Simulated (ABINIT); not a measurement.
Geometry relaxation, with input and output: MoPt

- system: MoPt (P-6m2, 2 atoms in the cell)
- method: Kohn-Sham DFT of a periodic cell, PBE with D4, JTH PAW PBE v2.0, no spin polarisation (ABINIT 10.8.3)

The structure derives from a Materials Project entry. The input holds or restrains some coordinates.

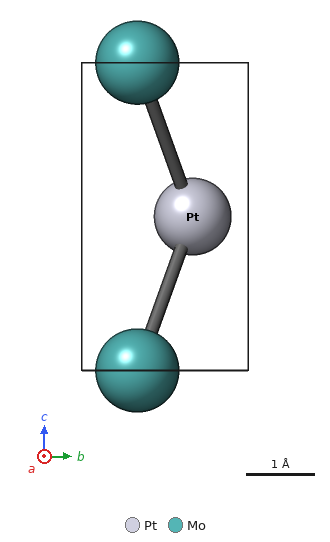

*The starting structure (ball-and-stick view of the cell of the calculation, along the a axis). An atom can appear more than once, as a periodic image.*

### The input
```python
import json, os
import numpy as np
from ase.constraints import FixSymmetry
from ase.optimize import LBFGS
from ase.filters import FrechetCellFilter
from ase.units import GPa
from ase.calculators.mixing import SumCalculator
from dftd4.ase import DFTD4
from ase.calculators.abinit import Abinit, AbinitProfile
from ase import Atoms

atoms = Atoms(['Pt', 'Mo'],
              cell=[[2.8214747274, 0.0, 0.0], [-1.4107373637, 2.44346879, 0.0], [0.0, 0.0, 4.527088]],
              scaled_positions=[[0.3333333333, 0.6666666667, 0.5], [0.6666666667, 0.3333333333, 0.0]],
              pbc=True)

profile = AbinitProfile(command='abinit', pp_paths=[os.path.abspath('pseudos')])
params = dict(
    pps='pawxml', xc='PBE',
    chksymtnons=0,
    tolsym=1e-05,
    ecut=435.3822,
    pawecutdg=870.7644,
    pawxcdev=0,
    pawovlp=-1,
    kptopt=1,
    ngkpt=[11, 11, 6],
    nshiftk=1,
    shiftk=[0.0, 0.0, 0.0],
    ixc=11,
    nband=16,
    occopt=3,
    tsmear=0.05,
    nstep=100,
    tolvrs=1e-09,
    prtwf=0,
    prtden=0,
    ecutsm=0.5,
)

atoms.calc = SumCalculator([Abinit(profile=profile, directory='run', **params), DFTD4(method='pbe')])
atoms.set_constraint(FixSymmetry(atoms, symprec=1e-4))
opt = LBFGS(FrechetCellFilter(atoms), trajectory='opt.traj')
converged = opt.run(fmax=0.05, steps=30)
print('converged', converged)
print('cell (A)', np.round(atoms.cell[:], 5).tolist())
energy = atoms.get_potential_energy()
forces = atoms.get_forces()
stress = atoms.get_stress()
print(f'energy {energy:.6f} eV')
print('forces (eV/A)')
print(np.round(forces, 5))
print('stress (GPa, Voigt, tension positive)', np.round(stress / GPa, 4))
json.dump(dict(energy=energy, forces=forces.tolist(), stress=stress.tolist(), cell=atoms.cell.tolist(), frac=atoms.get_scaled_positions(wrap=False).tolist()), open('results.json', 'w'))
```

### File abinit.in
```
chksymtnons 0
ecut 435.3822 eV
ecutsm 0.5
ixc 11
kptopt 1
natom 2
nband 16
ngkpt
11 11 6
nshiftk 1
nsppol 1
nstep 100
occopt 3
pawecutdg 870.7644 eV
pawovlp -1
pawxcdev 0
prtden 0
prtwf 0
shiftk
0.0 0.0 0.0
tolsym 1e-05
tolvrs 1e-09
tsmear 0.05 eV
#Definition of the unit cell
acell
1.00000000000000 1.00000000000000 1.00000000000000 Angstrom
rprim
2.78910288178777 -0.00000000000000 -0.00000000000000
-1.39455144089389 2.41543394939660 0.00000000000000
-0.00000000000000 -0.00000000000000 4.49529416232581
chkprim 0 # Allow non-primitive cells
#Definition of the atom types
ntypat 2
znucl 42 78
#Enumerate different atomic species
typat
 2 1
pseudos "./pseudos/Mo.GGA_PBE-JTH.xml,
./pseudos/Pt.GGA_PBE-JTH.xml"
#Definition of the atoms
xcart
-0.00000000026353 3.04300575975763 4.24743741093466
2.63532029141718 1.52150287995489 0.00000000000000
chkexit 1 # abinit.exit file in the running directory terminates after the current SCF
```

Hardware: 1 thread of Arm Neoverse V1, 24 GiB of memory available, shared host.

Launched with:
```bash
python run.py
```

### The program's output
```
Step          Energy          fmax
LBFGS:    0    -2610.371754        0.813242
LBFGS:    1    -2610.389849        0.390688
LBFGS:    2    -2610.396044        0.079274
LBFGS:    3    -2610.395863        0.051229
LBFGS:    4    -2610.395167        0.009549
converged True
cell (A) [[2.7891, -0.0, -0.0], [-1.39455, 2.41543, 0.0], [-0.0, -0.0, 4.49529]]
energy -2610.395167 eV
forces (eV/A)
[[ 0. -0. -0.]
 [ 0. -0. -0.]]
stress (GPa, Voigt, tension positive) [ 0.101   0.101   0.0146  0.      0.     -0.    ]
```

### Trajectory as extended XYZ (Å, eV, eV/Å), 5 frames, from step=0 to step=4
```
2
Lattice="2.8215 0.0000 0.0000 -1.4107 2.4435 0.0000 0.0000 0.0000 4.5271" Properties=species:S:1:pos:R:3:forces:R:3 step=0 energy=-2610.37175
Pt    0.0000    1.6290    2.2635    0.0000   0.0000   0.0000
Mo    1.4107    0.8145    0.0000    0.0000   0.0000   0.0000
2
Lattice="2.8051 0.0000 0.0000 -1.4026 2.4293 0.0000 0.0000 0.0000 4.5036" Properties=species:S:1:pos:R:3:forces:R:3 step=1 energy=-2610.38985
Pt    0.0000    1.6195    2.2518    0.0000   0.0000   0.0000
Mo    1.4026    0.8098    0.0000    0.0000   0.0000   0.0000
2
Lattice="2.7907 0.0000 0.0000 -1.3954 2.4168 0.0000 0.0000 0.0000 4.4865" Properties=species:S:1:pos:R:3:forces:R:3 step=2 energy=-2610.39604
Pt    0.0000    1.6112    2.2433    0.0000   0.0000   0.0000
Mo    1.3954    0.8056    0.0000    0.0000   0.0000   0.0000
2
Lattice="2.7906 0.0000 0.0000 -1.3953 2.4167 0.0000 0.0000 0.0000 4.4891" Properties=species:S:1:pos:R:3:forces:R:3 step=3 energy=-2610.39586
Pt    0.0000    1.6111    2.2446    0.0000   0.0000   0.0000
Mo    1.3953    0.8056    0.0000    0.0000   0.0000   0.0000
2
Lattice="2.7891 0.0000 0.0000 -1.3946 2.4154 0.0000 0.0000 0.0000 4.4953" Properties=species:S:1:pos:R:3:forces:R:3 step=4 energy=-2610.39517
Pt    0.0000    1.6103    2.2476    0.0000   0.0000   0.0000
Mo    1.3946    0.8051    0.0000    0.0000   0.0000   0.0000
```

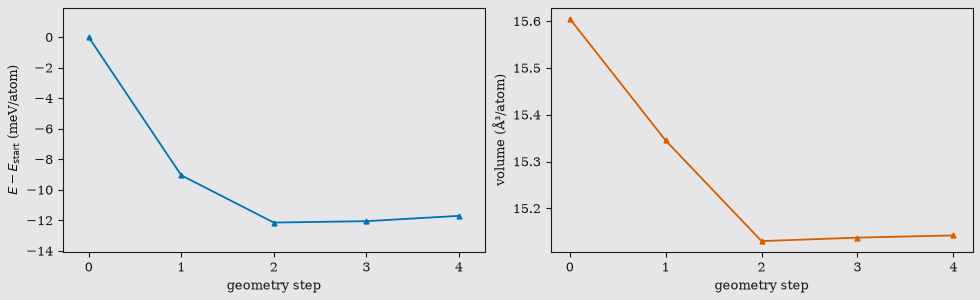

*Progress of the restrained relaxation, step by step (steps are counted from 0).*

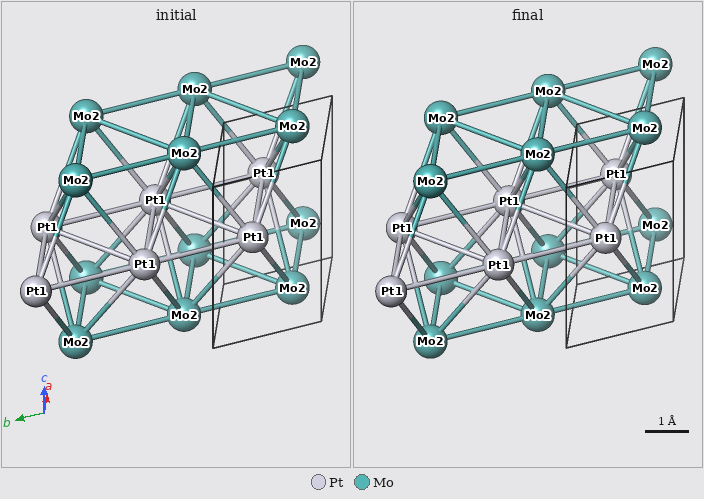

*Before (left) and after (right) the restrained relaxation, at one scale (ball-and-stick view of the cell of the calculation, repeated 2 × 3 × 1, seen at an oblique angle).*

Over 4 geometry steps the energy falls by 11.7 meV per atom. All forces vanish by symmetry, so only the cell relaxes. No atom moves by more than 0.005 Å relative to the cell. The drawn cell changes as follows: a = b 2.821 → 2.789 Å (−1.1 %), c 4.527 → 4.495 Å (−0.7 %); the volume changes by −3.0 %. Distances before and after: Pt1–Pt1 2.821 → 2.789 Å, Mo2–Mo2 2.821 → 2.789 Å, Pt1–Mo2 2.789 → 2.765 Å. The space group stays P-6m2 (No. 187). (Atoms are counted from 1 in the order of the input.)

### Results in brief

- outcome: converged under the restraints of the input
- space group (tolerance 0.01 Å): P-6m2 (187)
- electrons treated: 24
- free energy: −2610.3960 eV
- dispersion energy: −1.4113 eV
- gap on the k-point mesh: none (metallic)
- pressure: −0.07 GPa
- final volume: 30.28 Å³
- largest force (length of the vector) at the end, held atoms and coordinates included: under 0.001 eV/Å
- final cell: a = 2.789 Å, b = 2.789 Å, c = 4.495 Å, α = 90.00°, β = 90.00°, γ = 120.00°
- wall time: 2.8 min
- peak memory: 0.11 GiB

### Remarks

Spin–orbit coupling is left out, which matters for Pt.
